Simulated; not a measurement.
Given this structure:

```
In P
1.0
     5.46858    0.00000    0.00000
     0.00000    5.46858    0.00000
     0.00000    0.00000    5.46858
In P
4 4
Direct
  0.00000 0.00000 0.00000
  0.00000 0.50000 0.50000
  0.50000 0.00000 0.50000
  0.50000 0.50000 0.00000
  0.50000 0.00000 0.00000
  0.50000 0.50000 0.50000
  0.00000 0.00000 0.50000
  0.00000 0.50000 0.00000
```

Describe what this structure looks like.

The material is InP. Space group: Fm-3m (No. 225). Lattice: face-centred cubic. Type of structure: rock salt (NaCl type). The cell has 8 atoms, namely 4 In, 4 P. The polyhedra are InP6 octahedra; they share corners and edges. Each In atom has six P in an octahedral arrangement at 2.73 Å around it. The P atoms are each bonded to six In in an octahedral arrangement at 2.73 Å. The bonds build a three-dimensional framework.

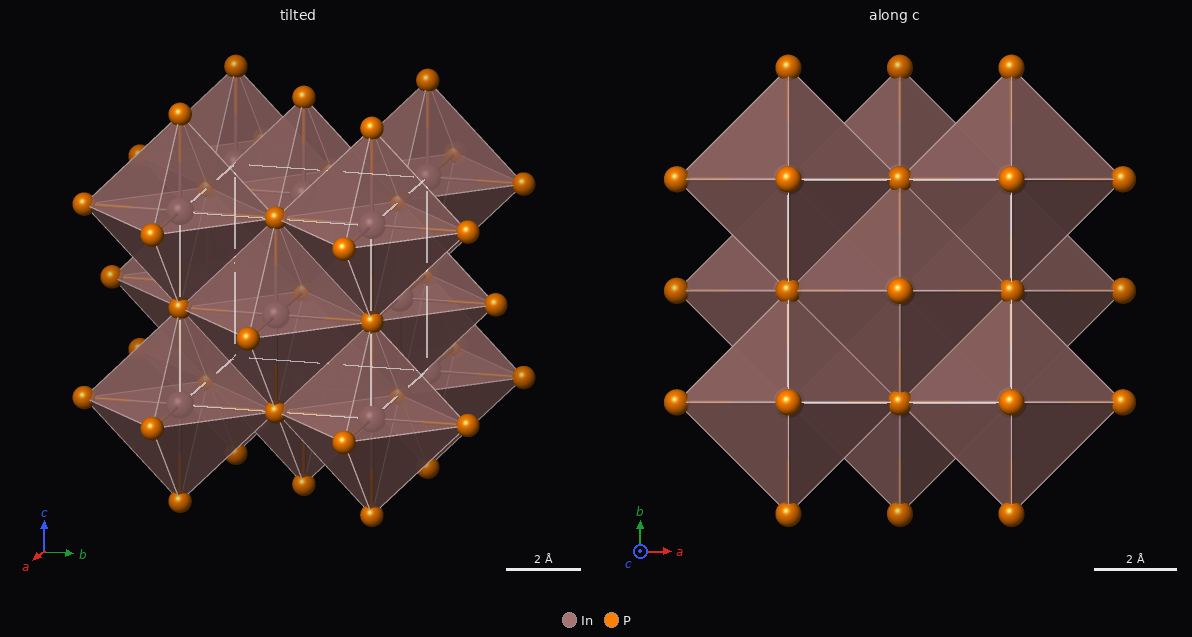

View slightly off an axis and along the c axis, drawn as a polyhedral model. Lines trace the edges of the conventional unit cell. Some neighbours outside the box are added. Colours: indium brown, phosphorus orange.

Starting structure: a structure based on an entry of the Crystallography Open Database. What is shown is the relaxed result from DFT PBE+D3(BJ), scalar-relativistic, plane waves, PAW.

A run of the PBE+D3(BJ) cell relaxation behind this (2 atoms in its input) took 4.3 s of wall time on 4 threads of Arm Neoverse V1, with a peak memory of 0.38 GiB. Command: `dft run input.yaml --threads 4 --pin off --max-ram 10240MiB --backend cpu --events-out ev --progress --plain --runs-dir out`. The host was shared, and the program was a development build.
